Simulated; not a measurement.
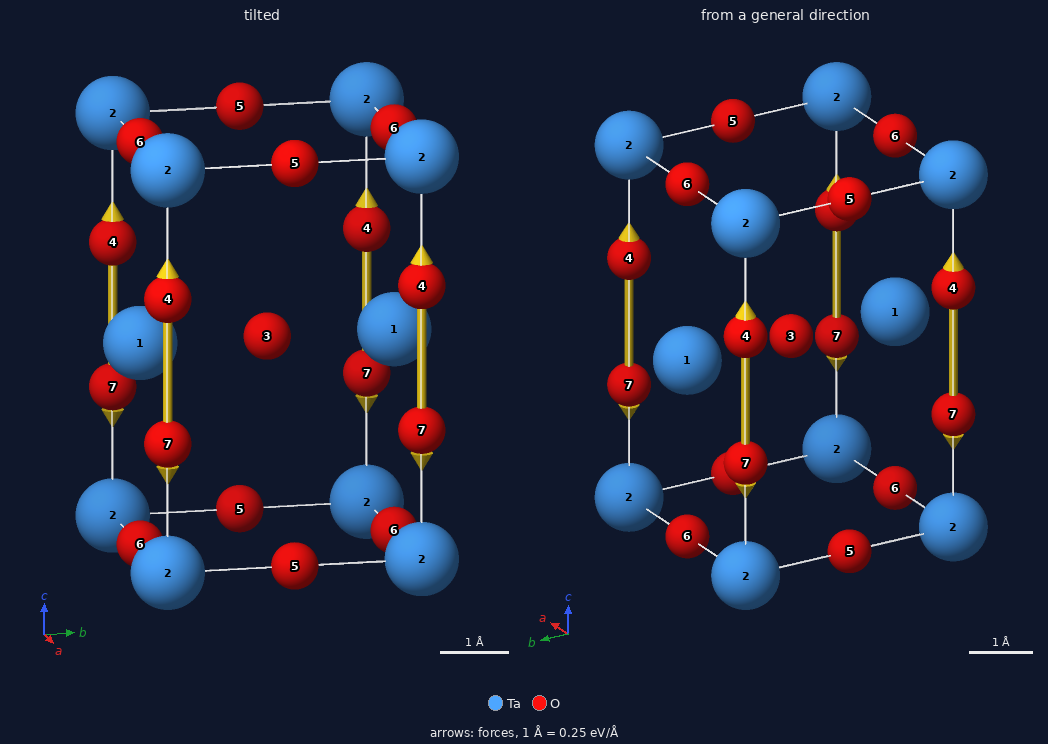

The figure gives a spheres-only picture of the atoms, viewed slightly off an axis and from a general direction. The simulation cell is outlined; an atom on or near a face, edge or corner is repeated at each equivalent position. The arrows are the computed forces on the atoms.

System: Ta$_{2}$O$_{5}$. Electronic-structure method: unnamed code, DFT r2SCAN, scalar-relativistic, plane waves, PAW. Parameters: 500 eV cutoff, Brillouin-zone sampling on an 8×8×4 mesh, Gaussian smearing of 0.05 eV, no spin polarisation.

> Is the structure at rest?

No. The atoms still feel forces of up to about 0.63 eV/Å, far above a usual threshold of 0.01 to 0.03 eV/Å.

> Which atom is pushed hardest?

O4 and O7, about 0.63 eV/Å.

It goes back to a structure listed in the Materials Project. The cell was then strained or its atoms displaced on purpose. It was run through an electronic-structure code as a DFT input.

Cost: the r2SCAN single point behind this (7 atoms in its input) took 12 s of wall time on 2 threads of virtual AMD Turin (Zen 5), with a peak memory of 0.68 GiB. The host was shared with other jobs. The program was a development build.
